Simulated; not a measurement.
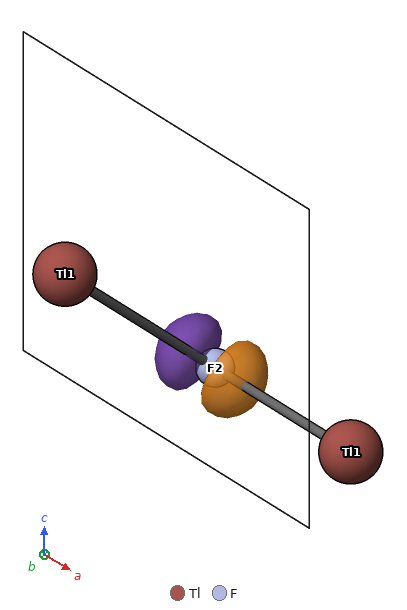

TlF: one atom of the 2-atom cell (and its periodic copies) was moved a little. Density after less density before, orange at +0.8 and purple at −0.8 e/Å³, seen along the b axis; cell a = 3.80 Å, b = 3.80 Å, c = 4.07 Å, α = 117.83°, β = 117.83°, γ = 90.00°. The lobes lie largely inside the PAW sphere, where the density is a smoothed one.

Space group I4/mmm; the calculation finds a residual pressure of about 3 GPa at this fixed cell.

Method: DFT PBE, scalar-relativistic, plane waves, PAW.

**Which atom moved, and which way?**

F2 moved towards the orange lobe, down and to the right in the picture. In the run the shift was 0.10 Å roughly along [1 0 0] in the axes of the cell drawn.

**How much does the computed force on the atom change?**

The force on it changes by 0.08 eV/Å along the move, against it: a stiffness of about 0.8 eV/Å² for this sublattice shift.

Run times: 67 s (moved atom) and 25 s (base cell), on 1 thread of Arm Neoverse N1 (shared host).
